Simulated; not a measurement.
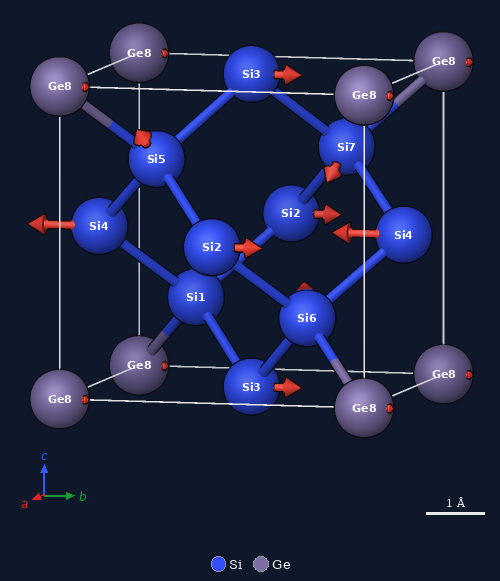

One vibrational mode of solid Si$_{7}$Ge at the zone centre. The red arrows give the relative displacements of the atoms. The picture is a ball-and-stick view of the cell of the calculation, seen slightly off an axis.

The calculation used an electronic-structure code, DFT r2SCAN, scalar-relativistic, plane waves, PAW. (plane-wave cutoff 500 eV; k-point mesh 6 × 6 × 6; occupations gaussian; smearing width 0.05 eV; no spin polarisation)

Frequencies are those without the non-analytic (LO–TO) term.

**Describe the mode and give its frequency.**

This is the T₂ mode (triply degenerate; one member of the set is drawn) at 13.2 THz, optical level 6 of 8, counted from below, infrared- and Raman-active by symmetry. It stretches the shortest Si–Si bonds (2.36 Å); the kinetic energy is shared as Si 98 %, Ge 2 %.

Timing: a run of the r2SCAN phonon calculation behind this took 59 s (wall time) on 2 threads of virtual AMD Turin (Zen 5), with a peak memory of 1.2 GiB. The host was shared with other jobs. The program was a development build.
